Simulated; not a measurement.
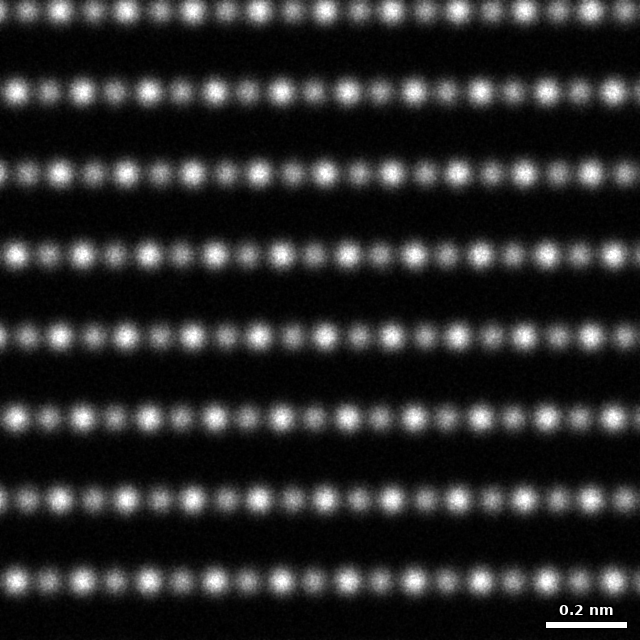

Z-contrast image of a crystal. Simulated incoherent Z contrast: every atom adds Z^1.7 spread by a probe of 0.50 Å full width; channelling and multiple scattering are left out. Shot noise was added.

Q: Give the net of the columns and its spacings.

A: The pattern repeats on a rectangular net of 1.7 × 4.1 Å.

Q: What is the plane group of the image?

A: p2mg: mirror lines in one direction, glide lines across them, twofold points on the glide lines.

Q: How many columns does the smallest repeating cell hold, and how many levels of brightness?

A: 4 columns in the primitive cell of 6.8 Å², with 2 levels of brightness (about 100, 65 % of the brightest, counted from the darkest point).

The crystal is AlNi$_{3}$ (P6_3/mmc, No. 194) seen along [310]. Model: the end point of a relaxation with DFT PBE, scalar-relativistic, plane waves, PAW.

Time and hardware: the PBE cell relaxation behind this (8 atoms in its input) took 9 min on one thread (processor not recorded). The command was `dft run input.yaml --threads 1 --pin off --max-ram 2560MiB --backend cpu --events-out ev --progress --plain --runs-dir out`. The program was a development build.
